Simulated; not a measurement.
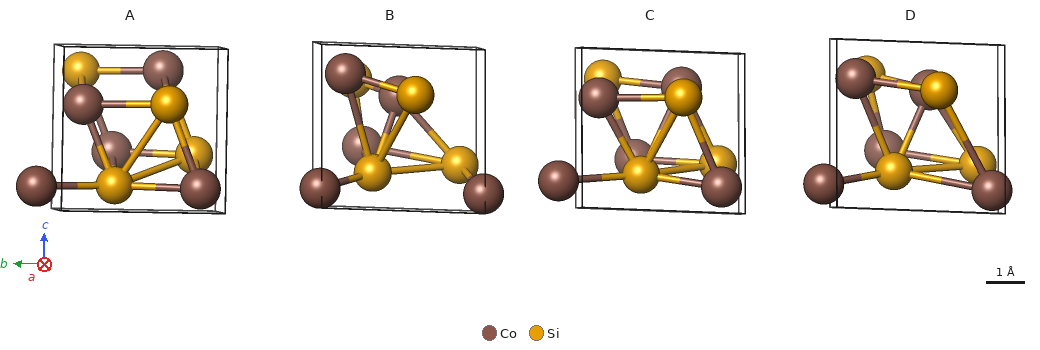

4 geometries from one relaxation of crystalline CoSi (set up in P1), in shuffled order. A ball-and-stick model of the cell of the calculation, seen from a free direction.

Case: all atoms moved at random, sigma 0.4 Å for each component, cell strained at random, sigma 0.01; relaxed back.

The calculation used DFT PBEsol, scalar-relativistic, plane waves, PAW. (plane-wave cutoff 420 eV; k-point mesh 8 × 8 × 8; occupations gaussian; smearing width 0.15 eV; no spin polarisation; cell and atoms relaxed; force threshold 0.01 eV/Å; at most 80 steps)

> Order the frames from highest to lowest energy.

B, D, C, A. They are steps 0, 2, 4, 12, at +4019 meV per atom, +807 meV per atom, +219 meV per atom relative to the last. Over 10 accepted moves (12 points after the start) the energy falls by 4019 meV per atom. Largest force component: 29 eV/Å at the start, 0.00055 eV/Å at the end. The pressure goes from 156.12 to 0.00 GPa. At 2 points the geometry stayed and the basis and grid were re-selected for the new cell (energy shift of 0.2 meV per atom at most each time). The atom that moves furthest relative to the cell is a Co atom (0.93 Å along [0 −1 1]). Largest moves by element: Co 0.93 Å, Si 0.63 Å. The volume changes by +1.7 %, with a 4.340 → 4.386 Å (+1.1 %), b 4.378 → 4.386 Å (+0.2 %), c 4.370 → 4.386 Å (+0.4 %), α 88.0° → 90.0°, γ 90.5° → 90.0°. Some distances before and after: Co–Si 2.359 → 3.589 Å, Co–Co 1.617 → 2.698 Å, Si–Si 1.644 → 2.714 Å, Co–Si 3.405 → 2.404 Å. New near contacts form: Co–Si (3.11 → 2.30 Å). Near contacts open: Co–Co (1.62 → 2.70 Å), Co–Co (1.84 → 2.70 Å), Co–Si (2.36 → 3.59 Å). Among the angles between lasting bonds that change: Si–Co–Si 113.8° → 68.7°, Si–Co–Si 67.7° → 111.0°, Si–Co–Si 111.1° → 139.3°. The space group (tolerance 0.01 Å) goes from P1 (No. 1) to P2_13 (No. 198). The run took 9.7 min on 2 threads of Intel(R) Xeon(R) Platinum 8488C (Sapphire Rapids), with other jobs on the host, peak memory 1.1 GiB.
